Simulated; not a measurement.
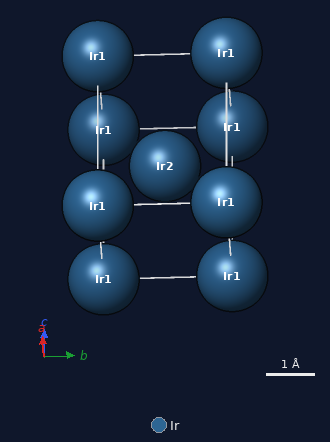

Figure 1. The input geometry of run A (spheres-only view of the reduced cell, seen at an oblique angle; atoms are numbered from 1 in the order of the input).

**Two runs on Ir**

System: Ir (2 atoms in the cell).
Method of run A: DFT, PBE, plane waves, PAW, no spin polarisation.

The structure derives from a Materials Project entry. Text and figures count atoms from 1; the logs count them from 0 in places.

**Input, run A**
```yaml
crystal:
  lattice:
    - [3.8679403904, 0.0, 0.0]
    - [0.0, 3.8679403904, 0.0]
    - [-1.9339701952, 0.0, 1.936058986]
  atoms:
    - { symbol: Ir, position: [0.0, 0.0, 0.0] }
    - { symbol: Ir, position: [0.5, 0.5, 0.0] }
basis:
  ecutwfc: 420
kpoints:
  mp_grid: { grid: [9, 9, 18] }
hamiltonian:
  xc: pbe
scf:
  occupations: { method: tetrahedron_uncorrected }
  initial_density: { chi_scale: 0.1 }
  mixing: { algorithm: broyden, beta: 0.2 }
output:
  forces: true
  eigenvalues: true
  stress: true
```

Launched with:
```bash
dft run input.yaml --threads 4 --pin off --max-ram 8192MiB --backend cpu --events-out ev --progress --plain --runs-dir out
```

Hardware: 4 threads of Arm Neoverse N1, 60 GiB of memory available, shared host.

**Output, shortened to warnings, some set-up lines, iterations and results (run A)**
```
Basis set: ecut = 420 eV, 569 PW (Γ), exchange–correlation on 54×54×40 points (8 copies of the dense FFT grid, shifted against one another)
Symmetry: 16 space group operations
k-points: 250 of 1458
Initial density: superposition of atomic densities (chi_scale 0.1, normalization cell)
[...]
SCF iter   1: F=—  HF=-23870.668427 eV  |F-HF|=—  |Δ(HF+E_count)|=         —  Δρ=4.89e-2  dr2=4.96e-1  ethr=3.10e-3  ⟨swp⟩=4.6  Hψ=20232  notcnv=0
SCF iter   2: F=—  HF=-23870.610533 eV  |F-HF|=—  |Δ(HF+E_count)|=   5.79e-2  Δρ=3.93e-2  dr2=3.12e-1  ethr=1.46e-3  ⟨swp⟩=1.0  Hψ=7250  notcnv=0  κ⁻¹=1.0e0(r=1)
SCF iter   3: F=—  HF=-23870.509155 eV  |F-HF|=—  |Δ(HF+E_count)|=   1.01e-1  Δρ=7.12e-3  dr2=4.36e-3  ethr=9.18e-4  ⟨swp⟩=2.1  Hψ=8426  notcnv=0  defer=1  κ⁻¹=7.3e-5(r=2)
SCF iter   4: F=—  HF=-23870.512411 eV  |F-HF|=—  |Δ(HF+E_count)|=   3.26e-3  Δρ=9.75e-4  dr2=9.55e-5  ethr=1.28e-5  ⟨swp⟩=2.5  Hψ=9251  notcnv=0  defer=24  κ⁻¹=1.7e-5(r=3)
SCF iter   5: F=—  HF=-23870.512562 eV  |F-HF|=—  |Δ(HF+E_count)|=   1.51e-4  Δρ=4.06e-4  dr2=7.46e-6  ethr=2.81e-7  ⟨swp⟩=2.9  Hψ=8988  notcnv=0  defer=24  κ⁻¹=1.7e-6(r=4)
SCF iter   6: F=—  HF=-23870.512592 eV  |F-HF|=—  |Δ(HF+E_count)|=   2.97e-5  Δρ=3.97e-5  dr2=1.06e-7  ethr=2.19e-8  ⟨swp⟩=2.0  Hψ=10489  notcnv=0  defer=24  κ⁻¹=5.7e-8(r=5)
SCF iter   7: F=-23870.512592 eV  HF=-23870.512592 eV  |F-HF|=3.20e-8  |Δ(HF+E_count)|=   2.39e-8  Δρ=2.71e-5  dr2=3.22e-8  ethr=2.94e-10  ⟨swp⟩=4.2  Hψ=17130  notcnv=0
SCF 1 converged in 7 iterations: F = -23870.512592 eV  dr2 = 3.22e-8
SCF converged after 7 iterations
Stability not checked: this state was not tested for a lower state beside it, because the mixer in use, unlike msr1, does not test its closes by its own steps (another_mixer; see scf.mixing.algorithm and scf.lower_state_search)
Free energy (F): -23870.512592 eV
Harris-Foulkes:  -23870.512592 eV  (|F-HF|=3.20e-8)
Internal energy: -23870.511981 eV  (E = F + TS)
E sigma→0 (E₀):  -23870.512592 eV
Entropy (-TS):   -0.000610 eV (-0.305 meV/atom)
Fermi energy:    25.049131 eV
--- Per-component energies (eV) ---
  E_band       = -186.650573
  E_kinetic    = 1245.017772
  E_local      = -2181.048222  (includes V_loc(G=0)·N_el)
  E_nonlocal   = 145.094785
  E_hartree    = 833.863662
  E_xc         = -535.705402
  E_vxc        = -599.887277  (∫ρ·V_xc dr)
  E_paw        = -18446.679436  (= ΣΔE_a)
  E_vpaw       = -463.551365  (= ΣTr[D̂ρ^β])
  E_aug_tail   = 0.000107  (compensation charges beyond the density's cutoff)
  E_ewald      = -4931.055247
  E_smearing   = -0.000610  (= −TS)
  E_closure    = -0.000000  (closes the sum)
  Σ components = -23870.512592   (vs F -23870.512592, Δ=0.00e0)
--- Forces (eV/Å), atoms counted from 1 ---
  atom   1  Ir    -0.00000000    -0.00000000     0.00000000
  atom   2  Ir    -0.00000000    -0.00000000     0.00000000
  max |Σ_I F_I| component: 1.89e-29 eV/Å
--- Stress (GPa, compression-positive) ---
        1.366004      -0.000000       0.000000
       -0.000000       1.475722       0.000000
        0.000000       0.000000       0.987712
  P = ⅓ Tr σ = 1.2765 GPa (12.765 kbar)
```

For run B the input was changed thus:
```diff
-  occupations: { method: tetrahedron_uncorrected }
-  initial_density: { chi_scale: 0.1 }
-  mixing: { algorithm: broyden, beta: 0.2 }
+  occupations: { method: gaussian, width: 0.1 }
```

Predict how the results change.

The total energy of run B is 56.4 meV per atom lower, which measures the change of settings and not a stability. The pressure goes from 1.28 to 0.26 GPa. The SCF takes 6 iterations against 7. The two runs start from different initial densities, which also moves the count.

**Output, shortened to warnings, some set-up lines, iterations and results (run B)**
```
Basis set: ecut = 420 eV, 569 PW (Γ), exchange–correlation on 54×54×40 points (8 copies of the dense FFT grid, shifted against one another)
Symmetry: 16 space group operations
k-points: 250 of 1458
Initial density: superposition of atomic densities (neutral atoms: chi_scale 0, normalization atom), corrected by the library's trained network
[...]
SCF iter   1: F=—  HF=-23870.626743 eV  |F-HF|=—  |Δ(HF+E_count)|=         —  Δρ=3.88e-3  dr2=5.85e-4  ethr=1.77e-3  ⟨swp⟩=4.4  Hψ=19849  notcnv=0
SCF iter   2: F=—  HF=-23870.629270 eV  |F-HF|=—  |Δ(HF+E_count)|=   2.53e-3  Δρ=2.22e-3  dr2=2.05e-4  ethr=1.72e-6  ⟨swp⟩=2.8  Hψ=11736  notcnv=0
SCF iter   3: F=—  HF=-23870.629984 eV  |F-HF|=—  |Δ(HF+E_count)|=   7.14e-4  Δρ=1.56e-4  dr2=2.00e-6  ethr=6.04e-7  ⟨swp⟩=2.0  Hψ=7462  notcnv=0
SCF iter   4: F=—  HF=-23870.629983 eV  |F-HF|=—  |Δ(HF+E_count)|=   6.40e-7  Δρ=6.28e-5  dr2=3.00e-7  ethr=5.87e-9  ⟨swp⟩=1.4  Hψ=6006  notcnv=0
SCF iter   5: F=-23870.629984 eV  HF=-23870.629984 eV  |F-HF|=3.10e-9  |Δ(HF+E_count)|=   3.77e-7  Δρ=5.34e-6  dr2=5.37e-9  ethr=8.84e-10  ⟨swp⟩=2.3  Hψ=7215  notcnv=0
SCF iter   6: F=-23870.629984 eV  HF=-23870.629984 eV  |F-HF|=4.62e-10  |Δ(HF+E_count)|=   1.02e-9  Δρ=3.30e-6  dr2=1.37e-9  ethr=1.58e-11  ⟨swp⟩=2.0  Hψ=16610  notcnv=0
SCF 1 converged in 6 iterations: F = -23870.629984 eV  dr2 = 1.37e-9
SCF converged after 6 iterations
Free energy (F): -23870.629984 eV
Harris-Foulkes:  -23870.629984 eV  (|F-HF|=4.62e-10)
Internal energy: -23870.620660 eV  (E = F + TS)
E sigma→0 (E₀):  -23870.625322 eV
Entropy (-TS):   -0.009324 eV (-4.662 meV/atom)
Fermi energy:    25.085807 eV
--- Per-component energies (eV) ---
  E_band       = -186.826958
  E_kinetic    = 1244.903659
  E_local      = -2180.928922  (includes V_loc(G=0)·N_el)
  E_nonlocal   = 145.020435
  E_hartree    = 833.789414
  E_xc         = -535.707656
  E_vxc        = -599.891423  (∫ρ·V_xc dr)
  E_paw        = -18446.642451  (= ΣΔE_a)
  E_vpaw       = -463.510519  (= ΣTr[D̂ρ^β])
  E_aug_tail   = 0.000107  (compensation charges beyond the density's cutoff)
  E_ewald      = -4931.055247
  E_smearing   = -0.009324  (= −TS)
  E_closure    = 0.000000  (closes the sum)
  Σ components = -23870.629984   (vs F -23870.629984, Δ=0.00e0)
--- Forces (eV/Å), atoms counted from 1 ---
  atom   1  Ir     0.00000000     0.00000000     0.00000000
  atom   2  Ir     0.00000000     0.00000000     0.00000000
  max |Σ_I F_I| component: 1.54e-29 eV/Å
--- Stress (GPa, compression-positive) ---
        0.396594       0.000000       0.000000
        0.000000       0.396596       0.000000
        0.000000       0.000000      -0.000527
  P = ⅓ Tr σ = 0.2642 GPa (2.642 kbar)
```

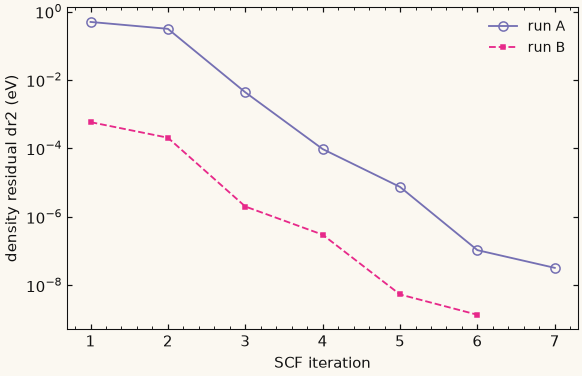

Figure 2. Convergence of the two runs: density residual dr2 against the SCF iteration. Run A takes 7 iterations in all, and run B takes 6.

**The two runs side by side**

| quantity | run A | run B |
| --- | --- | --- |
| outcome | converged | converged |
| free energy per atom (eV) | −11935.2563 | −11935.3150 |
| energy per atom, smearing taken to zero (eV) | −11935.2563 | −11935.3127 |
| gap on the mesh (eV) | 0.00 | 0.00 |
| pressure (GPa) | 1.28 | 0.26 |
| largest force (eV/Å) | 0.000 | 0.000 |
| SCF iterations | 7 | 6 |
| irreducible k-points | 250 | 250 |
| plane waves at Γ | 569 | 569 |
| wall time (shared host) | 3.7 s | 3.3 s |

For both runs: Spin–orbit coupling is left out, which matters for Ir.
